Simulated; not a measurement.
# Run report: Be₂Ag, geometry relaxation (part 2 of 2)

The same run, continued: Be₂Ag (Fd-3m, 6 atoms in the cell); DFT r2SCAN, scalar-relativistic, plane waves, PAW, no spin polarisation; cutoff 500 eV, 10×10×10 k-mesh, Gaussian smearing of 0.1 eV. The structure derives from an entry of the Crystallography Open Database.

Geometry of the input (Å; fractional positions):
```
0.0000  3.1435  3.1435
3.1435  0.0000  3.1435
3.1435  3.1435  0.0000
Be 0.1250  0.1250  0.1250
Be 0.6250  0.1250  0.1250
Be 0.1250  0.1250  0.6250
Be 0.1250  0.6250  0.1250
Ag 0.5000  0.5000  0.5000
Ag 0.7500  0.7500  0.7500
```

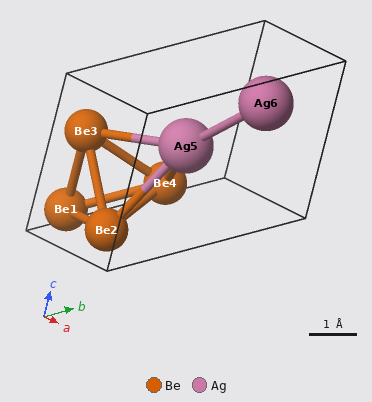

The geometry at step 2 of the log (ball-and-stick view of the cell of the calculation, seen slightly off an axis; atoms are numbered from 1 in the order of the input).

**Output, continued**
```
SCF iter   1: F=—  HF=-15581.067670 eV  |F-HF|=—  |Δ(HF+E_count)|=         —  Δρ=3.00e-4  dr2=1.00e-4  dr2_τ=8.22e-5  ethr=2.29e-7  ⟨swp⟩=2.0  Hψ=5176  notcnv=0
preconditioner: auto → Kerker (q_TF=auto, 2.576 Å⁻¹)  [metal: Δε(μ)=0.116 eV  Ē_g=9.972 eV  σ=0.100 eV  W_gap=0.46  n_scr=14 (ndim 8)  ℏωp=25.2 eV  f_vac=0.000  D(μ)=0.98/eV (n_scr^D=0)]
SCF iter   2: F=—  HF=-15581.067780 eV  |F-HF|=—  |Δ(HF+E_count)|=   1.11e-4  Δρ=1.19e-4  dr2=1.76e-5  dr2_τ=6.28e-7  ethr=2.18e-7  ⟨swp⟩=2.2  Hψ=2139  notcnv=0
SCF iter   3: F=—  HF=-15581.067760 eV  |F-HF|=—  |Δ(HF+E_count)|=   2.01e-5  Δρ=6.88e-5  dr2=6.59e-6  dr2_τ=1.91e-7  ethr=3.82e-8  ⟨swp⟩=1.0  Hψ=1363  notcnv=0
SCF iter   4: F=-15581.067758 eV  HF=-15581.067758 eV  |F-HF|=1.10e-8  |Δ(HF+E_count)|=   1.70e-6  Δρ=1.15e-5  dr2=8.70e-8  dr2_τ=6.41e-9  ethr=1.98e-10  ⟨swp⟩=6.0  Hψ=8330  notcnv=0
SCF 3 converged in 4 iterations: F = -15581.067758 eV  dr2 = 8.70e-8
relax step   3: F+E_penalty+E_count = -15581.06775848 eV  Δ(F+E_penalty+E_count) = -8.328e-5 eV  max|allowed force component| = 5.243e-17 eV/Å  Δτ_max = 0.0000 Å  P = -0.015 GPa  Ω = 64.948 Å³  energy of the carried Pulay correction = -9.147e-4 eV  (4 SCF iters, dr2 threshold 9.10e-8 eV, accepted)
Initial wavefunctions: pseudopotential atomic-orbital guess (no wavefunctions were taken with the density)
iter 1 solved again at ethr=7.63e-9 eV; its pass at ethr=3.10e-3 eV (dr2=3.51e-6 eV) is discarded
SCF iter   1: F=—  HF=-15581.068648 eV  |F-HF|=—  |Δ(HF+E_count)|=         —  Δρ=3.08e-4  dr2=2.49e-6  dr2_τ=9.39e-6  ethr=7.63e-9  ⟨swp⟩=3.4  Hψ=9874  notcnv=0
preconditioner: auto → Kerker (q_TF=auto, 2.576 Å⁻¹)  [metal: Δε(μ)=0.114 eV  Ē_g=9.975 eV  σ=0.100 eV  W_gap=0.46  n_scr=14 (ndim 8)  ℏωp=25.2 eV  f_vac=0.000  D(μ)=0.98/eV (n_scr^D=0)]
SCF iter   2: F=—  HF=-15581.068757 eV  |F-HF|=—  |Δ(HF+E_count)|=   1.09e-4  Δρ=1.57e-4  dr2=6.23e-7  dr2_τ=5.16e-6  ethr=5.41e-9  ⟨swp⟩=2.0  Hψ=2066  notcnv=0
SCF iter   3: F=—  HF=-15581.068797 eV  |F-HF|=—  |Δ(HF+E_count)|=   4.09e-5  Δρ=1.85e-5  dr2=4.82e-8  dr2_τ=5.05e-8  ethr=1.36e-9  ⟨swp⟩=2.0  Hψ=2073  notcnv=0
SCF iter   4: F=—  HF=-15581.068798 eV  |F-HF|=—  |Δ(HF+E_count)|=   4.51e-7  Δρ=4.66e-6  dr2=8.43e-9  dr2_τ=1.01e-9  ethr=1.05e-10  ⟨swp⟩=2.6  Hψ=2363  notcnv=0
SCF iter   5: F=—  HF=-15581.068798 eV  |F-HF|=—  |Δ(HF+E_count)|=   1.08e-8  Δρ=6.68e-7  dr2=2.72e-10  dr2_τ=2.66e-11  ethr=1.83e-11  ⟨swp⟩=2.0  Hψ=2067  notcnv=0
SCF iter   6: F=-15581.068798 eV  HF=-15581.068798 eV  |F-HF|=3.64e-12  |Δ(HF+E_count)|=  8.73e-11  Δρ=2.34e-7  dr2=2.55e-11  dr2_τ=2.95e-12  ethr=1.00e-12  ⟨swp⟩=5.6  Hψ=5595  notcnv=0
SCF 4 converged in 6 iterations: F = -15581.068798 eV  dr2 = 2.55e-11
relax step   4: F+E_penalty+E_count = -15581.06879786 eV  Δ(F+E_penalty+E_count) = -1.039e-3 eV  max|allowed force component| = 3.874e-17 eV/Å  Δτ_max = 0.0000 Å  P = +0.000 GPa  Ω = 64.948 Å³  stress off target by 2.56e-4 GPa  SCF on the basis re-selected at this cell (its energy is not comparable with the rows above)  (6 SCF iters)
basis re-selected at this cell: Δ(F+E_penalty+E_count) = -1.039e-3 eV, ΔP = +0.015 GPa vs the last step (what re-selecting the basis moved, of the pressure what is left beyond the Pulay correction that the steps carried, after the strain that the cell walked since its last selection, with what the two solves' SCF thresholds leave and, on support functions, any second-order correction that the steps lacked; it is no measure of the basis error at this ecutwfc). This SCF's stress stands 2.56e-4 GPa from its target on what of the cell is left free (relax.cell.stress_tol is 5.00e-2 GPa) and its largest allowed force component is 3.87e-17 eV/Å (relax.f_tol is 5.00e-3 eV/Å): within both
SCF converged after 6 iterations
Free energy (F): -15581.068798 eV
Harris-Foulkes:  -15581.068798 eV  (|F-HF|=3.64e-12)
Internal energy: -15581.063919 eV  (E = F + TS)
E sigma→0 (E₀):  -15581.066358 eV
Entropy (-TS):   -0.004879 eV (-0.813 meV/atom)
Fermi energy:    13.381996 eV
--- Per-component energies (eV) ---
  E_band       = -628.911946
  E_kinetic    = 1131.971265
  E_local      = -6080.726067  (includes V_loc(G=0)·N_el)
  E_nonlocal   = 173.693797
  E_hartree    = 2785.707276
  E_xc         = -433.401218
  E_vxc        = -617.798007  (∫ρ·V_xc dr)
  E_paw        = -8082.361441  (= ΣΔE_a)
  E_vpaw       = -849.832112  (= ΣTr[D̂ρ^β])
  E_aug_tail   = 0.000102  (compensation charges beyond the density's cutoff)
  E_vtau       = 42.364766  (kinetic-family band-sum trace: ∫τ·v_τ [+ j·A + Jᵃ·Aᵃ] dr)
  E_ewald      = -5074.880904
  E_core_change = -1.066730  (= ΣΔE_core)
  E_smearing   = -0.004879  (= −TS)
  E_closure    = 0.000000  (closes the sum)
  Σ components = -15581.068798   (vs F -15581.068798, Δ=0.00e0)
--- Forces (eV/Å), atoms counted from 1 ---
  atom   1  Be     0.00000000    -0.00000000    -0.00000000
  atom   2  Be    -0.00000000     0.00000000     0.00000000
  atom   3  Be     0.00000000     0.00000000    -0.00000000
  atom   4  Be     0.00000000     0.00000000     0.00000000
  atom   5  Ag    -0.00000000    -0.00000000    -0.00000000
  atom   6  Ag    -0.00000000     0.00000000     0.00000000
  max |Σ_I F_I| component: 2.78e-17 eV/Å
--- Stress (GPa, compression-positive) ---
        0.000256       0.000000      -0.000000
        0.000000       0.000256      -0.000000
       -0.000000       0.000000       0.000256
  P = ⅓ Tr σ = 0.0003 GPa (0.003 kbar)
--- Band table (eV; the first three rows and the last of 47) ---
  k-point 0: bands = ["-82.3373", "-82.3146", "-44.9469", "-44.9469", "-44.9469", "-44.8670", "-44.8670", "-44.8670", "2.7195", "6.3175", "6.3175", "6.8577", "6.8577", "6.8577", "7.2781", "7.2781", "7.2781", "8.6350", "8.6350", "9.8182", "13.7717", "13.7717", "13.7717", "16.2735", "16.7340", "16.7340", "16.7340", "17.9250", "17.9250"]
  k-point 1: bands = ["-82.3370", "-82.3150", "-44.9476", "-44.9476", "-44.9464", "-44.8676", "-44.8663", "-44.8663", "2.8277", "6.3157", "6.3157", "6.8109", "6.8867", "6.8867", "7.2103", "7.2928", "7.2928", "8.6322", "8.6322", "9.8584", "12.9530", "13.6700", "13.6700", "16.4801", "16.7531", "16.7531", "17.3054", "17.3054", "17.4975"]
  k-point 2: bands = ["-82.3358", "-82.3162", "-44.9495", "-44.9495", "-44.9451", "-44.8690", "-44.8644", "-44.8644", "3.1457", "6.3196", "6.3196", "6.7561", "6.9140", "6.9140", "6.9326", "7.3840", "7.3840", "8.6196", "8.6196", "10.0019", "11.5536", "13.3842", "13.3842", "16.1540", "16.1540", "16.6918", "17.4789", "17.4789", "18.6843"]
  k-point 46: bands = ["-82.3260", "-82.3260", "-44.9612", "-44.9612", "-44.9072", "-44.9072", "-44.8530", "-44.8530", "5.3275", "5.3275", "6.6891", "6.6891", "7.0207", "7.0207", "7.3288", "7.3288", "8.5716", "8.5716", "8.7637", "8.7637", "8.9692", "8.9692", "13.2702", "13.2702", "17.2246", "17.2246", "20.3255", "20.3255", "21.4861"]
--- Relaxed structure (3 steps of the walk, 3 accepted, 1 SCFs on fresh bases) ---
  F+E_penalty+E_count = -15581.06879786 eV   max|allowed force component| = 3.874e-17 eV/Å   (the final SCF, on the basis selected at the relaxed cell)
  cell:  # Å, volume = 64.9479 Å³
    - [9.553822561679234e-35, 3.1903993238852046, 3.1903993238852046]
    - [3.1903993238852046, 2.3566095652142108e-34, 3.1903993238852046]
    - [3.1903993238852046, 3.1903993238852046, -2.2929174148030154e-34]
  atoms:
    - { symbol: Be, position: [0.125, 0.125, 0.125] }
    - { symbol: Be, position: [0.6250000000000001, 0.125, 0.12499999999999994] }
    - { symbol: Be, position: [0.125, 0.125, 0.6250000000000001] }
    - { symbol: Be, position: [0.125, 0.6250000000000001, 0.12499999999999994] }
    - { symbol: Ag, position: [0.5, 0.5, 0.5] }
    - { symbol: Ag, position: [0.7500000000000001, 0.7500000000000001, 0.7500000000000001] }
```

**Trajectory as extended XYZ (Å, eV, eV/Å), 4 frames, from step=1 to step=4**
```
6
Lattice="0.0000 3.1435 3.1435 3.1435 0.0000 3.1435 3.1435 3.1435 0.0000" Properties=species:S:1:pos:R:3:forces:R:3 step=1 energy=-15581.01372 pressure_GPa=6.51
Be    0.7859    0.7859    0.7859    0.0000   0.0000   0.0000
Be    0.7859    2.3576    2.3576    0.0000   0.0000   0.0000
Be    2.3576    2.3576    0.7859    0.0000   0.0000   0.0000
Be    2.3576    0.7859    2.3576    0.0000   0.0000   0.0000
Ag    3.1435    3.1435    3.1435    0.0000   0.0000   0.0000
Ag    4.7153    4.7153    4.7153    0.0000   0.0000   0.0000
6
Lattice="0.0000 3.1918 3.1918 3.1918 0.0000 3.1918 3.1918 3.1918 0.0000" Properties=species:S:1:pos:R:3:forces:R:3 step=2 energy=-15581.06768 pressure_GPa=-0.19
Be    0.7980    0.7980    0.7980    0.0000   0.0000   0.0000
Be    0.7980    2.3939    2.3939    0.0000   0.0000   0.0000
Be    2.3939    2.3939    0.7980    0.0000   0.0000   0.0000
Be    2.3939    0.7980    2.3939    0.0000   0.0000   0.0000
Ag    3.1918    3.1918    3.1918    0.0000   0.0000   0.0000
Ag    4.7877    4.7877    4.7877    0.0000   0.0000   0.0000
6
Lattice="0.0000 3.1904 3.1904 3.1904 0.0000 3.1904 3.1904 3.1904 0.0000" Properties=species:S:1:pos:R:3:forces:R:3 step=3 energy=-15581.06776 pressure_GPa=-0.01
Be    0.7976    0.7976    0.7976    0.0000   0.0000   0.0000
Be    0.7976    2.3928    2.3928    0.0000   0.0000   0.0000
Be    2.3928    2.3928    0.7976    0.0000   0.0000   0.0000
Be    2.3928    0.7976    2.3928    0.0000   0.0000   0.0000
Ag    3.1904    3.1904    3.1904    0.0000   0.0000   0.0000
Ag    4.7856    4.7856    4.7856    0.0000   0.0000   0.0000
6
Lattice="0.0000 3.1904 3.1904 3.1904 0.0000 3.1904 3.1904 3.1904 0.0000" Properties=species:S:1:pos:R:3:forces:R:3 step=4 energy=-15581.06880 pressure_GPa=0.00
Be    0.7976    0.7976    0.7976    0.0000   0.0000   0.0000
Be    0.7976    2.3928    2.3928    0.0000   0.0000   0.0000
Be    2.3928    2.3928    0.7976    0.0000   0.0000   0.0000
Be    2.3928    0.7976    2.3928    0.0000   0.0000   0.0000
Ag    3.1904    3.1904    3.1904    0.0000   0.0000   0.0000
Ag    4.7856    4.7856    4.7856    0.0000   0.0000   0.0000
```

**Summary**

| quantity | value |
| --- | --- |
| outcome | converged |
| space group (tolerance 0.01 Å) | Fd-3m (227) |
| electrons treated | 46 |
| free energy | −15581.0688 eV |
| Fermi energy | 13.382 eV |
| gap on the k-point mesh | none (metallic) |
| pressure | 0.00 GPa |
| final volume | 64.95 Å³ |
| largest force (length of the vector) at the end | under 0.001 eV/Å |
| final cell | a = 4.512 Å, b = 4.512 Å, c = 4.512 Å, α = 60.00°, β = 60.00°, γ = 60.00° |
| hardware | 1 thread of Arm Neoverse V1, 24 GiB of memory available, shared host |
| wall time | 56 s |
| peak memory | 0.6 GiB |
